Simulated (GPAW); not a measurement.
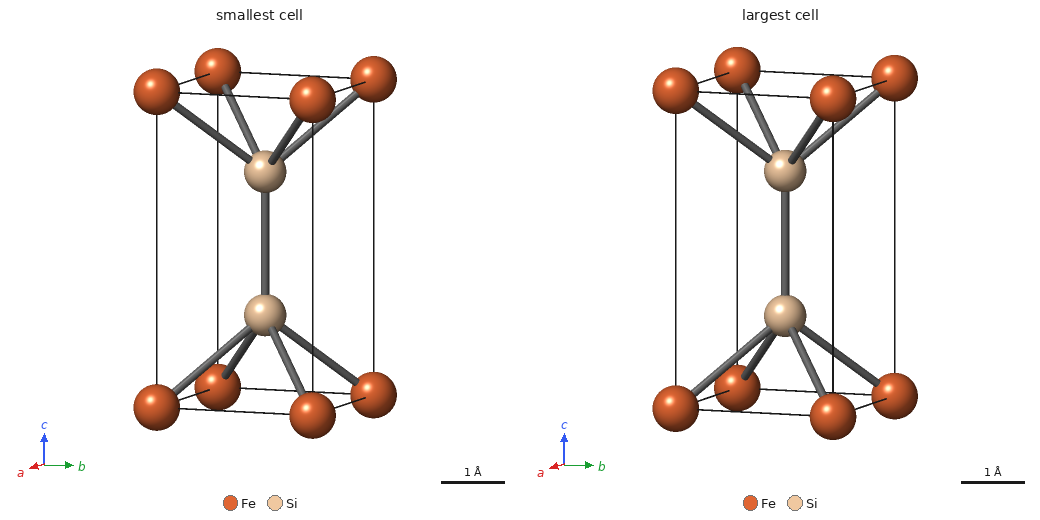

FeSi₂, space group P4/mmm (No. 123), relaxed (cell and atoms, zero pressure) with five choices of dispersion term on top of PBEsol; the smallest and the largest of the relaxed conventional cells are drawn to one scale (sticks follow a distance rule). The start was a structure as deposited in the Crystallography Open Database.

Alike in all runs: GPAW 26.7.0; functional PBEsol; potentials PAW data sets generated in the run's folder for this functional; cutoff 600 eV; k mesh 7 × 7 × 4 on the run's cell of 3 atoms; occupations fermi-dirac, width 0.05 eV; collinear spin, ferromagnetic start; no spin-orbit coupling. All runs are metallic.

| level | volume (Å³/atom) | a (Å) | c (Å) |
| --- | --- | --- | --- |
| D4 | 12.15 | 2.676 | 5.091 |
| D3(BJ)-ATM | 12.08 | 2.671 | 5.083 |
| none | 12.34 | 2.691 | 5.111 |
| D3(BJ) | 12.03 | 2.666 | 5.076 |
| D3 | ? | ? | ? |

### Fill in the row of D3.

Volume 12.11 Å³/atom; a 2.673 Å; c 5.083 Å. That is between D3(BJ)-ATM and D4 in volume.

### Order the levels by the relaxed volume, smallest first.

D3(BJ) (12.03 Å³/atom), D3(BJ)-ATM (12.08 Å³/atom), D3 (12.11 Å³/atom), D4 (12.15 Å³/atom), none (12.34 Å³/atom). Rows within a few tenths of a per cent can't be told apart.

Caveat: each step starts from the last one's moments, so a moment once lost doesn't come back; later steps reuse the first step's grids; pairwise dispersion terms can overbind metals strongly.

Cost: 5 timed runs behind this (inputs of 3 atoms) needed 2.1 to 2.6 min of wall time each (median 2.3 min), on one thread of Arm Neoverse V1. For example: PBEsol cell relaxation, 2.1 min; PBEsol+D3 cell relaxation, 2.2 min; PBEsol+D3(BJ) cell relaxation, 2.3 min; PBEsol+D4 cell relaxation, 2.6 min. The times give a sense of scale, and aren't a controlled comparison. The hosts were shared with other jobs.
